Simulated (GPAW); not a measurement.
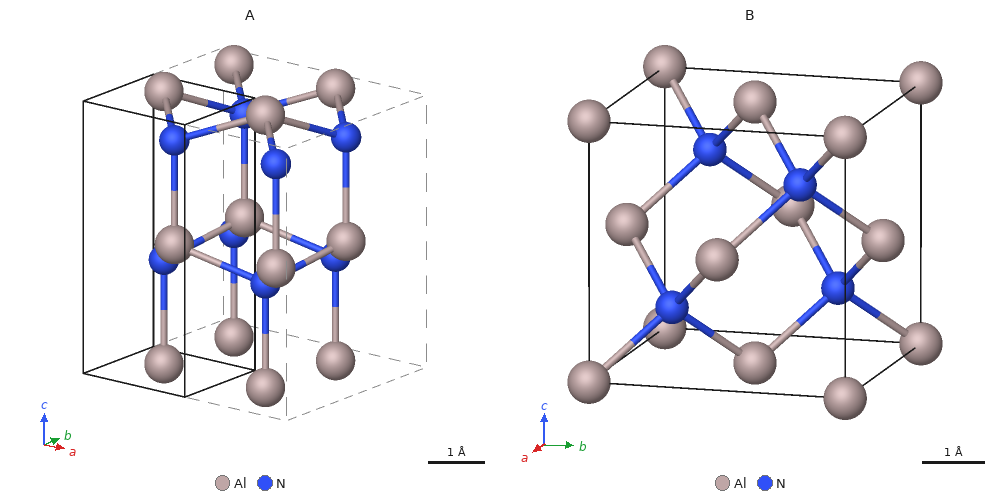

Two structures of AlN, each relaxed (cell and atoms) at zero pressure; conventional cells in solid outline, small ones repeated, each panel with its own scale. Alike in all runs: GPAW 26.7.0; functional PBEsol; dispersion D3(BJ)+ATM; potentials PAW data sets generated in the run's folder for this functional; cutoff 800 eV; occupations fermi-dirac, width 0.05 eV; no spin polarisation; no spin-orbit coupling.

Give the type and space group of each panel.

Answer. A: wurtzite, P6₃mc; B: zinc blende type, F-43m.

Rank them by energy, lowest first.

Answer. A, then B (+22 meV/atom), static energies at zero smearing.

Collect the results in a table.

Answer.
| panel | space group | E − E(lowest) (meV/atom) | volume (Å³/atom) | gap (eV) |
| --- | --- | --- | --- | --- |
| A | P6₃mc | 0 | 10.4 | 4.21 |
| B | F-43m | 22 | 10.4 | 3.18 |

The starts are database entries or structure types tried for this composition, and the most stable form need not be among them. Approximate functionals can misorder forms that lie within a few tens of meV/atom, as they do the rutile and anatase forms of TiO₂. Gaps are the least found among the computed k-points; where the band edges lie elsewhere, the true gap is smaller, at times by an eV.

Caveat: the grids may change between steps; semilocal functionals give gaps below the measured ones.

Of two timed runs behind this (inputs of 2 to 4 atoms), the shorter took 33 s of wall time and the longer 64 s, on one thread of Arm Neoverse V2 or Intel Xeon 6975P-C (Granite Rapids). The hosts were shared with other jobs.
